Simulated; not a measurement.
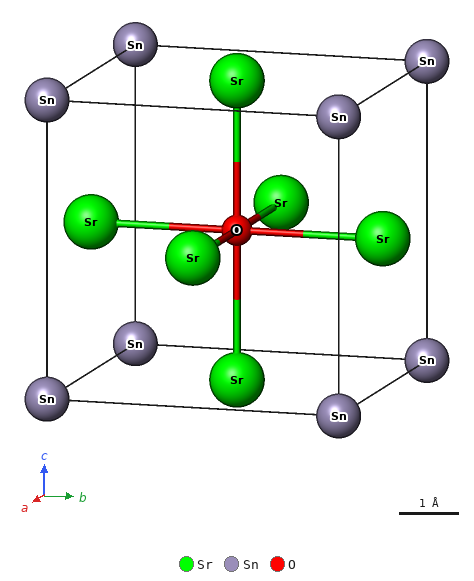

Normal modes of crystalline Sr$_{3}$SnO, at the zone centre. A ball-and-stick model of the cell of the calculation, seen slightly off an axis.

Method: DFT PBE, scalar-relativistic, plane waves, PAW. Settings: plane-wave cutoff 420 eV; k-point mesh 8 × 8 × 8; occupations fermi dirac; smearing width 0.15 eV; no spin polarisation.

The frequencies depend somewhat on the k-mesh and the smearing.

> Give the spectrum at this point.

The calculation's cell holds 5 atoms, so there are 12 optical modes, in 4 levels. The optical modes span 3T₁u + T₂u. No level is unstable.

```json
{"level": "1", "symmetry": "T₁u", "frequency (cm⁻¹)": "84", "activity": "infrared-active"}
{"level": "2", "symmetry": "T₂u", "frequency (cm⁻¹)": "85", "activity": "silent"}
{"level": "3", "symmetry": "T₁u", "frequency (cm⁻¹)": "154", "activity": "infrared-active"}
{"level": "4", "symmetry": "T₁u", "frequency (cm⁻¹)": "232", "activity": "infrared-active"}
```

In this calculation the crystal has no gap, so free carriers would screen its infrared response.

The displacement patterns (one member of each degenerate set):

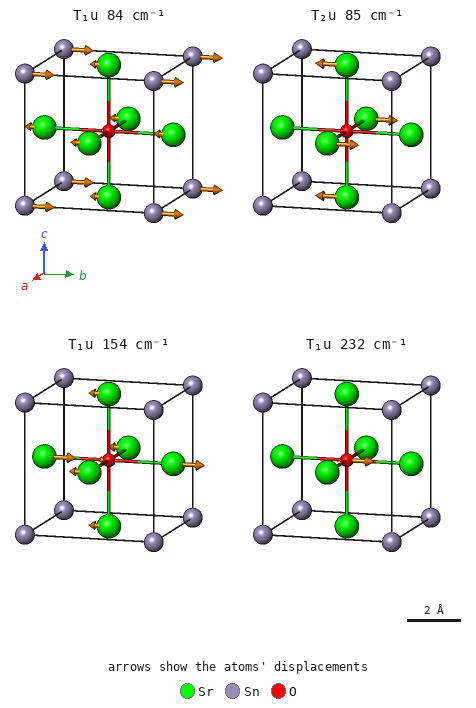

Timing: the PBE phonon run behind this took 2.3 min (wall time) on one thread of Intel Xeon 6975P-C (Granite Rapids), with a peak memory of 1.7 GiB. The command was `dft run input.yaml --threads 1 --pin off --max-ram 2560MiB --backend cpu --events-out ev --progress --plain --runs-dir out`. The host was shared with other jobs. The program was a development build.
